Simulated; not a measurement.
# Energy of BN along a shift of atoms along one path

System: BN (4 atoms in the cell).
Method: DFT r2SCAN, scalar-relativistic, plane waves, PAW, no spin polarisation.

The 8 runs differ only in the geometry, by a shift of atoms along one path in a fixed cell. The shift s is measured from run 5: N3 moves along the Cartesian direction (0.00, 1.00, 0.00), and B1, B2 and N4 with it in fixed proportion. The structure derives from a Materials Project entry.

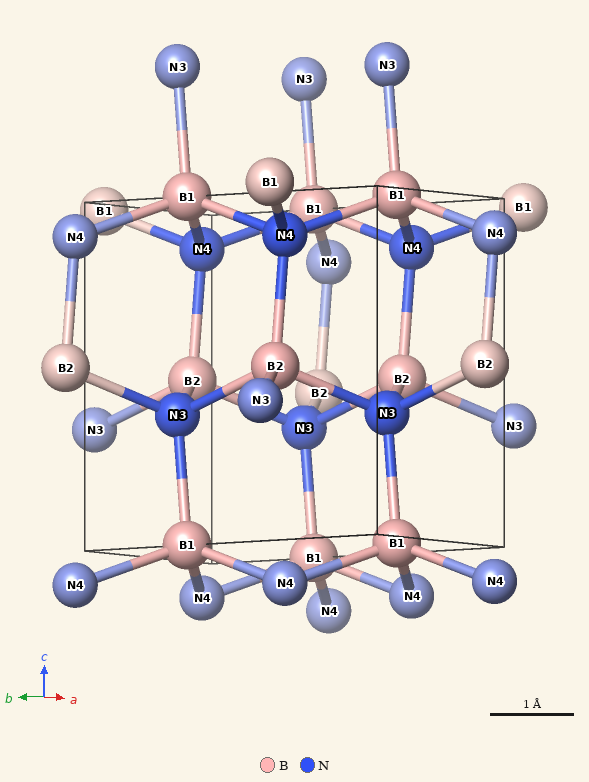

Figure 1. The structure of run 5 (ball-and-stick view of the cell 2 times as large as that of the calculation, set on its symmetry axes, seen at an oblique angle; neighbours outside the cell are drawn fainter; atoms are numbered from 1 in the order of the input). An atom can appear more than once, as a periodic image.

**Input of run 5**
```yaml
crystal:
  lattice:
    - [2.5539396017, 0.0, 0.0]
    - [-1.2769698009, 2.2117765748, 0.0]
    - [0.0, 0.0, 4.226855]
  atoms:
    - { symbol: B, position: [0.6508069393, 0.3016138786, 0.999724] }
    - { symbol: B, position: [0.3491930607, 0.6983861214, 0.499724] }
    - { symbol: "N", position: [0.6836213629, 0.3672427258, 0.625276] }
    - { symbol: "N", position: [0.3163786371, 0.6327572742, 0.125276] }
basis:
  ecutwfc: 500
kpoints:
  mp_grid: { grid: [12, 12, 6] }
hamiltonian:
  xc: r2scan
scf:
  occupations: { method: gaussian, width: 0.05 }
output:
  forces: true
  stress: true
  eigenvalues: true
```

Command:
```bash
dft run input.yaml --threads 2 --pin off --max-ram 5120MiB --backend cpu --events-out ev --progress --plain --runs-dir out
```

Lattice vectors (Å) and fractional positions of run 5:
```
   2.553940    0.000000    0.000000
  -1.276970    2.211777    0.000000
   0.000000    0.000000    4.226855
B   0.650807  0.301614  0.999724
B   0.349193  0.698386  0.499724
N   0.683621  0.367243  0.625276
N   0.316379  0.632757  0.125276
```

Run 3 differs from it as follows:
```diff
-    - { symbol: B, position: [0.6508069393, 0.3016138786, 0.999724] }
-    - { symbol: B, position: [0.3491930607, 0.6983861214, 0.499724] }
-    - { symbol: "N", position: [0.6836213629, 0.3672427258, 0.625276] }
-    - { symbol: "N", position: [0.3163786371, 0.6327572742, 0.125276] }
+    - { symbol: B, position: [0.6983861214, 0.3967722427, 0.999724] }
+    - { symbol: B, position: [0.3016138786, 0.6032277573, 0.499724] }
+    - { symbol: "N", position: [0.6327572742, 0.2655145483, 0.625276] }
+    - { symbol: "N", position: [0.3672427258, 0.7344854517, 0.125276] }
```

**Results, with one run withheld**

| run | shift s of N3 (Å) | free energy per atom, from the lowest run given (meV) | pressure (GPa) | gap on the mesh (eV) | force along the path (eV/Å) |
| --- | --- | --- | --- | --- | --- |
| 1 | −0.3750 | 436.35 | −3.82 | 3.96 | 12.307 |
| 2 | −0.3000 | 232.83 | −4.91 | 4.82 | 9.346 |
| 3 | −0.2250 | ? | ? | ? | ? |
| 4 | −0.1500 | 0.15 | −4.87 | 5.65 | 3.073 |
| 5 | 0.0000 | 0.00 | −4.89 | 5.57 | −3.047 |
| 6 | 0.0750 | 85.29 | −5.22 | 5.24 | −6.029 |
| 7 | 0.1875 | 312.14 | −5.43 | 3.68 | −9.913 |
| 8 | 0.2250 | 409.73 | −5.27 | 2.95 | −10.869 |

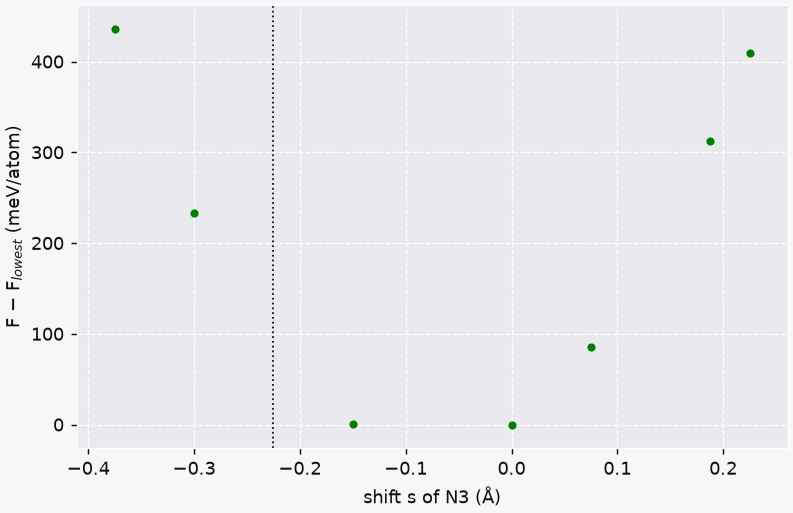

Figure 2. Free energy per atom of the runs given; the dotted line marks run 3.

Estimate the energy of run 3 from the others.

A cubic polynomial in the coordinate, fitted to the 7 runs given, misses them by at most 1.98 meV per atom. With x = s + 0.0482, it reads F = −23.563 + 274.59 x + 4972.7 x² − 554.32 x³ (meV per atom). At run 3 it gives 86.39 meV per atom, and the run itself gives 87.00. The slope of the fit gives a force −dF/ds of 6.143 eV/Å along the path (summed over the atoms that move), and the printed forces give 6.201 eV/Å. The fit has its minimum at s = −0.0757 Å. The fit misses that run by 0.61 meV per atom. The gap on the mesh lies between 2.95 eV (run 8) and 5.65 eV (run 4); run 3 has 5.47 eV. These are gaps of this functional on this mesh, which can miss the band edges; they aren't the measured gap.

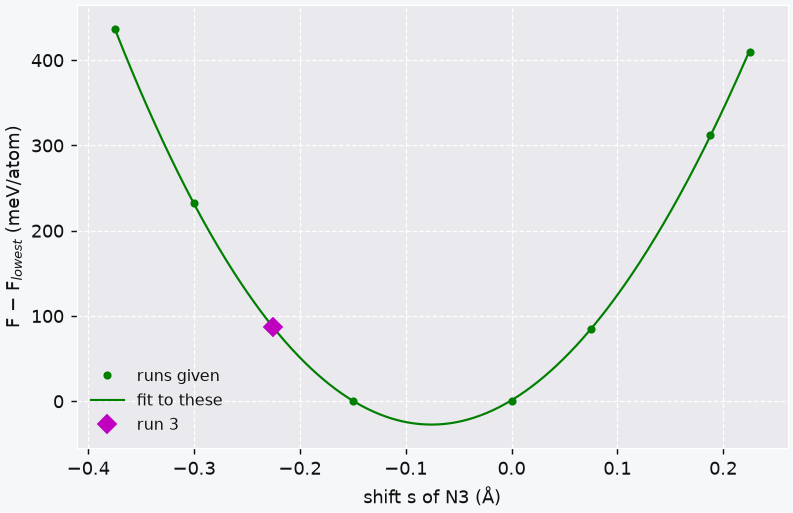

Figure 3. The fit and the withheld run.

**Output, shortened to warnings, some set-up lines, iterations and results (run 3)**
```
Basis set: ecut = 500 eV, 591 PW (Γ), exchange–correlation on 80×80×128 points (64 copies of the dense FFT grid, shifted against one another)
Symmetry: 4 space group operations
k-points: 172 of 864 (time reversal used)
Initial density: superposition of atomic densities (neutral atoms: chi_scale 0, normalization atom), corrected by the library's trained network
[...]
SCF iter   1: F=—  HF=-1087.284135 eV  |F-HF|=—  |Δ(HF+E_count)|=         —  Δρ=1.03e-2  dr2=1.66e-2  dr2_τ=6.10e-1  ethr=1.77e-3  ⟨swp⟩=6.2  Hψ=12481  notcnv=0
SCF iter   2: F=—  HF=-1087.468935 eV  |F-HF|=—  |Δ(HF+E_count)|=   1.85e-1  Δρ=6.43e-3  dr2=3.87e-3  dr2_τ=2.52e-4  ethr=1.03e-4  ⟨swp⟩=2.1  Hψ=5527  notcnv=0
SCF iter   3: F=—  HF=-1087.469378 eV  |F-HF|=—  |Δ(HF+E_count)|=   4.43e-4  Δρ=4.77e-4  dr2=2.30e-5  dr2_τ=3.85e-5  ethr=2.42e-5  ⟨swp⟩=2.5  Hψ=3589  notcnv=0
SCF iter   4: F=—  HF=-1087.469397 eV  |F-HF|=—  |Δ(HF+E_count)|=   1.94e-5  Δρ=1.06e-4  dr2=9.74e-7  dr2_τ=1.32e-7  ethr=1.43e-7  ⟨swp⟩=2.3  Hψ=3484  notcnv=0
SCF iter   5: F=—  HF=-1087.469398 eV  |F-HF|=—  |Δ(HF+E_count)|=   6.34e-7  Δρ=3.79e-5  dr2=2.87e-7  dr2_τ=2.02e-8  ethr=6.09e-9  ⟨swp⟩=2.0  Hψ=3425  notcnv=0
SCF iter   6: F=-1087.469398 eV  HF=-1087.469398 eV  |F-HF|=1.53e-10  |Δ(HF+E_count)|=   3.74e-8  Δρ=7.60e-6  dr2=5.42e-9  dr2_τ=7.33e-10  ethr=6.25e-10  ⟨swp⟩=5.0  Hψ=9381  …
SCF 1 converged in 6 iterations: F = -1087.469398 eV  dr2 = 5.42e-9
SCF converged after 6 iterations
Free energy (F): -1087.469398 eV
Harris-Foulkes:  -1087.469398 eV  (|F-HF|=1.53e-10)
Internal energy: -1087.469398 eV  (E = F + TS)
E sigma→0 (E₀):  -1087.469398 eV
Fermi energy:    13.766470 eV
--- Per-component energies (eV) ---
  E_band       = 43.185610
  E_kinetic    = 369.987348
  E_local      = -350.960899  (includes V_loc(G=0)·N_el)
  E_nonlocal   = 111.574276
  E_hartree    = 99.727271
  E_xc         = -184.156254
  E_vxc        = -254.868098  (∫ρ·V_xc dr)
  E_paw        = -418.660493  (= ΣΔE_a)
  E_vpaw       = -45.966298  (= ΣTr[D̂ρ^β])
  E_aug_tail   = 0.000040  (compensation charges beyond the density's cutoff)
  E_vtau       = 13.964101  (kinetic-family band-sum trace: ∫τ·v_τ [+ j·A + Jᵃ·Aᵃ] dr)
  E_ewald      = -714.884674
  E_core_change = -0.096013  (= ΣΔE_core)
  E_smearing   = -0.000000  (= −TS)
  E_closure    = -0.000000  (closes the sum)
  Σ components = -1087.469398   (vs F -1087.469398, Δ=0.00e0)
--- Forces (eV/Å), atoms counted from 1 ---
  atom   1  B      0.00000000    -1.17940292     0.08646696
  atom   2  B     -0.00000000     1.17940292     0.08646696
  atom   3  N     -0.00000000     1.99739482    -0.08651343
  atom   4  N      0.00000000    -1.99739482    -0.08651343
  max |Σ_I F_I| component: 9.29e-5 eV/Å
--- Stress (GPa, compression-positive) ---
       -9.010810      -0.000000       0.000000
       -0.000000      -4.199813       0.000000
        0.000000       0.000000      -2.030613
  P = ⅓ Tr σ = -5.0804 GPa (-50.804 kbar)
```

Run times: 8 timed runs behind this (r2SCAN single point; inputs of 4 atoms) took 1.5 to 2 s of wall time each (median 1.5 s), on 2 threads of AMD EPYC 9R45 (Zen 5). The hosts were shared with other jobs. The program was a development build.
